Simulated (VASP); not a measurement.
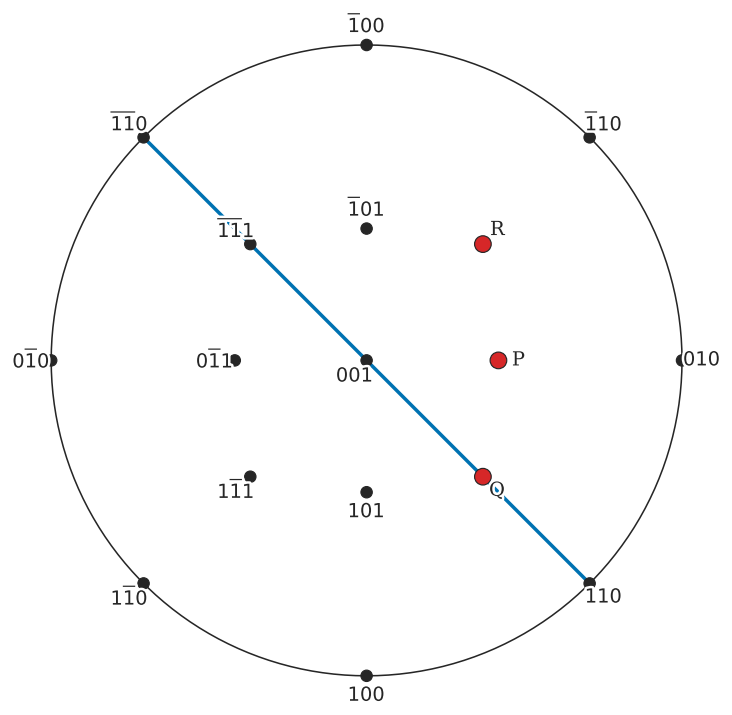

Crystal: Cu₂WS₄, a cell listed in the Materials Project, as set up for an electronic-structure calculation. Stereographic projection of plane normals (upper hemisphere) centred on (0 0 1). All values are computed from the atomic coordinates in the standard setting (tolerance 0.002 Å).

a = 5.414 Å, b = 5.414 Å, c = 5.484 Å, α = 90.00°, β = 90.00°, γ = 90.00°.

Q: Index the poles marked P, Q, R.

A: P is (0 1 1), 45.4° from the centre; Q is (1 1 1), 55.1° from the centre; R is (−1 1 1), 55.1° from the centre.

Q: Which zone does the coloured great circle trace?

A: The zone [1 −1 0]: its poles satisfy h − k = 0.

Q: What is the angle between the normals of (0 1 0) and (−1 1 1), and what are their d_hkl = 1/|g|?

A: 54.6°; d = 5.414 Å and 3.139 Å.

Cost: the PBE single point behind this (7 atoms in its input) took 3.3 min of wall time on one MPI rank of Intel Xeon Platinum 8375C (Ice Lake). The command was `mpirun -np 1 vasp_std > vasp.out`. The host was shared, so the time is rough.
